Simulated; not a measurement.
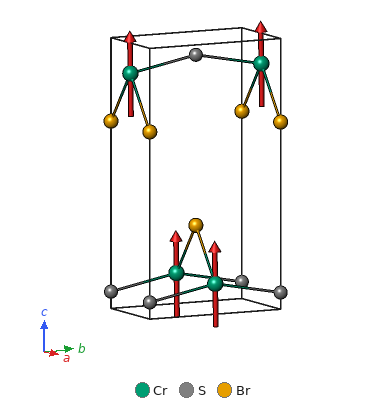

The figure gives a ball-and-stick picture of the atoms, viewed slightly off an axis. The frame is the simulation cell; atoms at its boundary are shown with their periodic copies. Arrows are the site magnetic moments above 0.25 μB (those induced on non-metal atoms are left out); longer means larger, in their computed directions (spin part only); red points roughly along the largest moment (counted as +), blue roughly against it and purple across it.

This is the state reached for CrSBr. Run with an electronic-structure code, DFT PBE, spin-orbit coupling, plane waves, PAW and these settings: a basis cut at 420 eV, k-grid 8×6×4, Gaussian smearing of 0.05 eV, spinor wavefunctions.

> Characterise the magnetic order.

Ferromagnetic (within this cell). Site moments: 2 Cr +2.7 μB. The net spin moment of the whole cell is 6.0 μB, including what lies between the atoms and on sites without an arrow.

It goes back to a structure listed in the Materials Project. The cell was then strained or its atoms displaced on purpose. It went into a calculation with the program.

Time and hardware: the PBE single point with spin-orbit coupling behind this (6 atoms in its input) took 29 s on 4 threads of AMD EPYC 9R45 (Zen 5), with a peak memory of 1.8 GiB. The host was shared, and the program was a development build.
